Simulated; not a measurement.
# BaTiO3 (Pm-3m): equation of state

How stiff is BaTiO3 in PBE, and what volume does it want? The cell is scaled to several volumes.

Program: an electronic-structure code. These are calculated values, not measurements. Logs are shortened: lines on timing, memory, paths and dates and some standing lists are left out, and cuts for length are marked.

### 1 The crystal as given

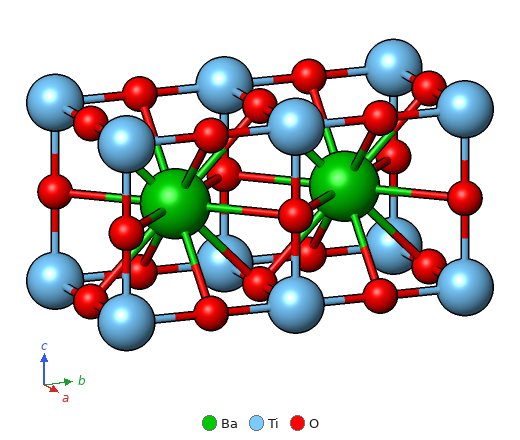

The structure, seen slightly off an axis (barium green, titanium blue, oxygen red).

### 2 Equation of state, PBE

Potentials or basis: all-electron LAPW, scalar-relativistic.

This step only gathers the single runs of the series.

Results:

```
Equilibrium volume                      : 12.99 Å³/atom
Bulk modulus                            : 163 GPa
Pressure derivative of the bulk modulus : 4.5
```

Energy against volume, from the lowest point:
| volume (Å³/atom) | energy (meV/atom) |
| --- | --- |
| 12.086 | 35.53 |
| 12.343 | 17.14 |
| 12.601 | 5.54 |
| 12.858 | 0.04 |
| 13.115 | 0.00 |
| 13.372 | 4.87 |
| 13.629 | 14.13 |

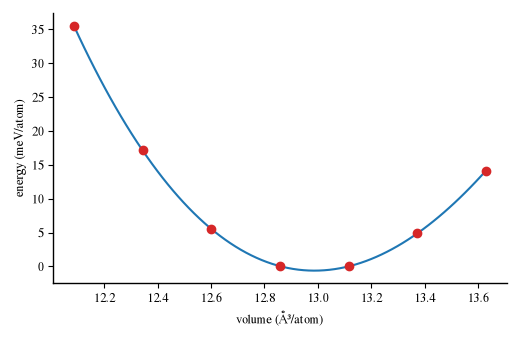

E(V) and its fit.

Spin-orbit coupling is left out, which matters for the levels of Ba. Zero-point motion and thermal expansion aren't in these numbers.

Cost: the PBE equation of state behind this (5 atoms in its input) took 2.3 min on 4 threads of Intel Xeon at 2.5 GHz (Skylake/Cascade Lake). The host was shared with other jobs. The program was a development build.
